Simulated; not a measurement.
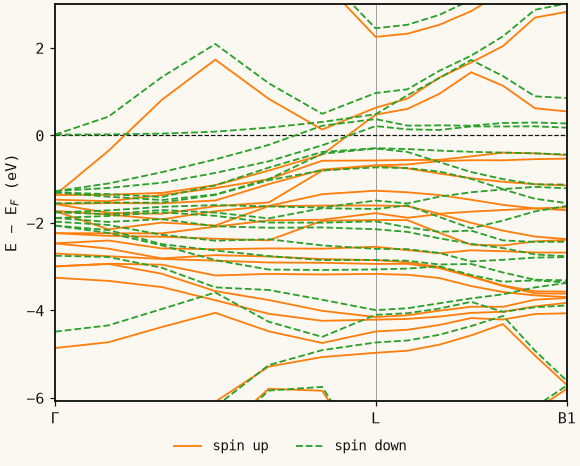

Band structure of Ni3Si, space group R-3m, 4 atoms in the primitive cell (a = 2.586 Å, c = 22.986 Å (hexagonal axes)). r2SCAN, all-electron LAPW, collinear spin, ferromagnetic start, no spin-orbit coupling, 12×12×12 k mesh, Fermi-Dirac smearing of 0.05 eV. Energies are counted from the Fermi level.

A metal: bands cross the Fermi level along this path. At L the nearest levels lie 0.29 eV below and 0.21 eV above the Fermi level.

The run ends ferromagnetic, with 1.31 μB a cell. The magnetic state is the one that this start led to; another may lie lower. The cell is at −4 GPa in this functional. The cell comes from a database of computed structures, and whether it is the stable form of this composition wasn't checked. Bands are joined in order of energy, so crossings between the computed points show as kinks or gaps. In reduced coordinates of the cell that was run, L is (0.5, 0, 0) and B1 is (0.5, 0.173, −0.173).

Cost: the r2SCAN band structure behind this (4 atoms in its input) took 6.3 min on 4 threads of Arm Neoverse V2, with a peak memory of 3.7 GiB. The host was shared with other jobs. The program was a development build.
